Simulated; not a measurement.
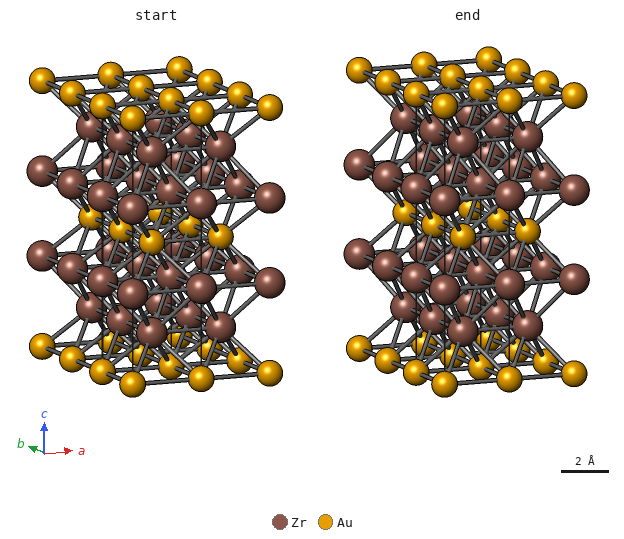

The structure of crystalline Zr2Au (set up in I4/mmm) before (left) and after (right) a relaxation, at one scale.

The picture is a ball-and-stick view of the conventional cell (2 times the calculation's cell), repeated 2 × 3 × 1 with one cell outlined, seen slightly off an axis. Lengths and directions refer to the drawn axes.

Case: relaxed at 15 GPa.

The calculation used an electronic-structure code, DFT PBEsol, scalar-relativistic, plane waves, PAW.

Input
```yaml
crystal:
  lattice:
    - [-1.6018845469, 1.6018845469, 5.7839425498]
    - [1.6018845469, -1.6018845469, 5.7839425498]
    - [1.6018845469, 1.6018845469, -5.7839425498]
  atoms:
    - { symbol: Zr, position: [0.3403998714, 0.3403998714, 0.0] }
    - { symbol: Zr, position: [0.6596001286, 0.6596001286, 0.0] }
    - { symbol: Au, position: [0.0, 0.0, 0.0] }
basis:
  ecutwfc: 420
kpoints:
  mp_grid: { grid: [18, 18, 18] }
hamiltonian:
  xc: pbesol
scf:
  occupations: { method: fermi_dirac, width: 0.15 }
output:
  forces: true
  stress: true
  eigenvalues: true
relax:
  adjacent_minimum: "off"
  f_tol: 0.001
  max_steps: 60
  cell: { stress_tol: 0.02, p_target: 15.0 }
```

Run as
```bash
dft run input.yaml --threads 1 --pin off --max-ram 3072MiB --backend cpu --events-out ev --progress --plain --runs-dir out
```

> What changed between the two?

The run was cut off at its time limit before the relaxation converged, so the last structure is only a point on the way. The largest moves relative to the cell, 0.009 Å, are those of Zr1 and Zr2. Zr2 goes along +c. Au stays in place. The volume changes by −6.7 %, with a = b 3.204 → 3.024 Å (−5.6 %), c 11.568 → 12.115 Å (+4.7 %). Some distances before and after: Zr1–Zr1 3.204 → 3.024 Å, Au3–Au3 3.204 → 3.024 Å, Zr1–Zr2 3.083 → 3.049 Å, Zr1–Au3 2.922 → 2.889 Å. The space group stays I4/mmm (No. 139). The energy rises by 82.7 meV per atom in 6 accepted moves (7 points after the start). With the target pressure of 15 GPa, the enthalpy E + pV changes by −40.8 meV per atom. The pressure goes from 5.00 to 14.99 GPa. The line search rejected the trial step at point 1 of the run, counted from 0. Cost: 5.4 min on 1 thread of Arm Neoverse V1, on a shared host, peak memory 0.82 GiB.
